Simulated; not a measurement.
System: NaCoO₂, space group R-3m (No. 166).

Starting cell:
```yaml
crystal:
  lattice:
    - [1.44495, 0.83424, 5.12189]
    - [-1.44495, 0.83424, 5.12189]
    - [0.00000, -1.66849, 5.12189]
  atoms:
    - { symbol: Na, position: [0.00000, 0.00000, 0.00000] }
    - { symbol: Co, position: [0.50000, 0.50000, 0.50000] }
    - { symbol: O, position: [0.22915, 0.22915, 0.22915] }
    - { symbol: O, position: [0.77085, 0.77085, 0.77085] }
```

Computed with an electronic-structure code: Born effective charges by linear response at the zone centre, in units of the proton charge, Cartesian axes of the given cell; DFT, PBEsol, plane waves, PAW. Level: PBEsol, no spin polarisation.

periodic directions 3; potentials PAW; wave cutoff 420 eV; k mesh 8×8×8.

Describe the result: the mean Born effective charge of each atom. The cases: Na; Co; O 1; O 2.

The largest in size is that of Co, 1.97 e, and the charges add up to 0.00 e. Co is the most anisotropic: its diagonal components run from 0.73 to 2.59 e.

```tsv
atom	mean Born effective charge (e)	Born charge xx (e)	Born charge zz (e)
Na	1.14	0.941	1.540
Co	1.97	2.590	0.729
O 1	-1.55	-1.765	-1.134
O 2	-1.55	-1.765	-1.134
```

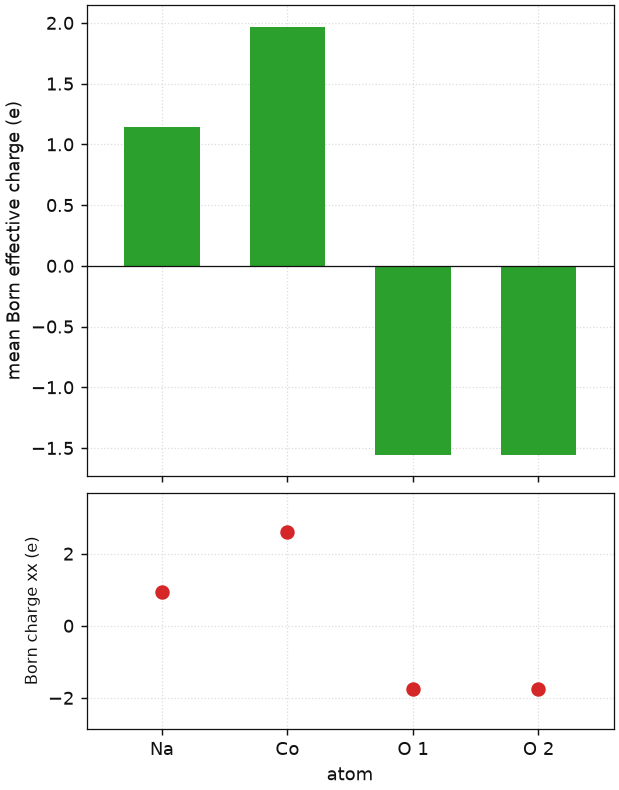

Note: run without spin, though Co often carries a moment.

Timing: the PBEsol phonon run behind this needed 2.2 min on 4 threads of Arm Neoverse N1, with a peak memory of 0.91 GiB. Launch command: `dft run input.yaml --threads 4 --pin off --max-ram 7372MiB --backend cpu --events-out ev --progress --plain --runs-dir out`. The host was shared, so the time is rough. The program was a development build.
